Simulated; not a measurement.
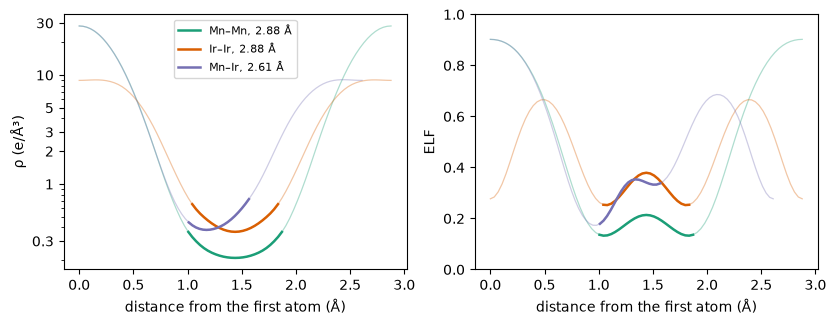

Figure. MnIr. Valence charge density (pseudo) and electron localisation function along straight lines between neighbouring atoms. Thin, pale parts lie inside the atomic spheres.

Space group P4/mmm; computed pressure about −4 GPa in this cell; spin-polarised.

Level of theory: DFT PBEsol, scalar-relativistic, plane waves, PAW.

Core electrons are frozen (PAW), and the valence fields are smoothed inside the atomic spheres.

```yaml
crystal:
  lattice:
    - [2.87764, 0.00000, 0.00000]
    - [0.00000, 2.87764, 0.00000]
    - [0.00000, 0.00000, 3.26893]
  atoms:
    - { symbol: Mn, position: [0.50000, 0.50000, 0.50000] }
    - { symbol: Ir, position: [0.00000, 0.00000, 0.00000] }
```

Compare the contacts.

Mn–Mn (2.88 Å): the density is about 0.21 e/Å³ at the midpoint; the ELF is about 0.20 at the midpoint: no shared electron pair shows on this line.
Ir–Ir (2.88 Å): ρ is about 0.36 e/Å³ halfway; the ELF is about 0.40 at the midpoint.
Mn–Ir (2.61 Å): the density is about 0.41 e/Å³ at the midpoint; the ELF is about 0.35 at the midpoint.

Timing: the PBEsol single point behind this (2 atoms in its input) needed 28 s of wall time on one thread of Intel Xeon 6975P-C (Granite Rapids), with a peak memory of 0.75 GiB. The host was shared, and the program was a development build.
